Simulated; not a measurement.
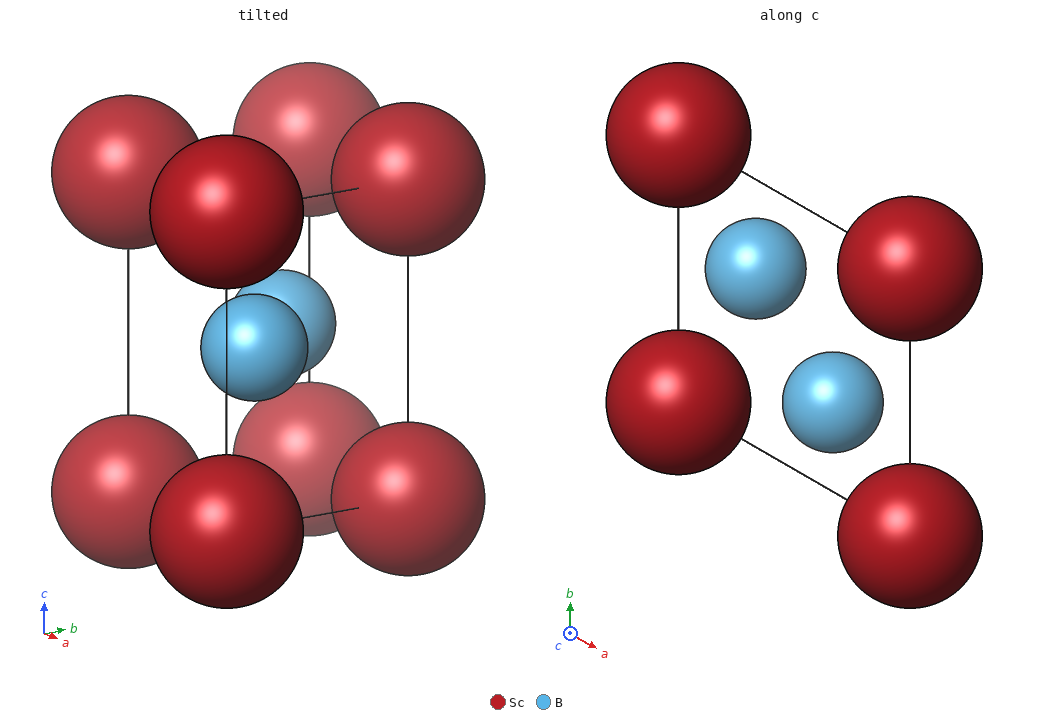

Crystal structure, spheres-only style, seen slightly off an axis and along the c axis. The edges of the conventional unit cell are marked.

Lattice: a = 3.15 Å, b = 3.15 Å, c = 3.59 Å, α = 90.00°, β = 90.00°, γ = 120.00°.

> Formula?

ScB2. The cell holds 1 Sc, 2 B, counting shared atoms by their share.

> What space-group symmetry does the structure have?

P6/mmm (No. 191), with Sc on 1a and B on 2d.

> To which structure type does it belong?

AlB₂ type.

It derives from a structure as deposited in the Crystallography Open Database. The cell was then strained or its atoms displaced on purpose. The program was used for an electronic-structure calculation on it.

At this level of theory the run's own cell isn't at rest (stretched, at -8 GPa), so its distances can differ from those at equilibrium, the more so the softer the solid.

Cost: the run behind this (3 atoms in its input) took 3.6 s of wall time on one thread of Arm Neoverse V1, with a peak memory of 0.35 GiB. The host was shared, so the time is rough. The program was a development build.
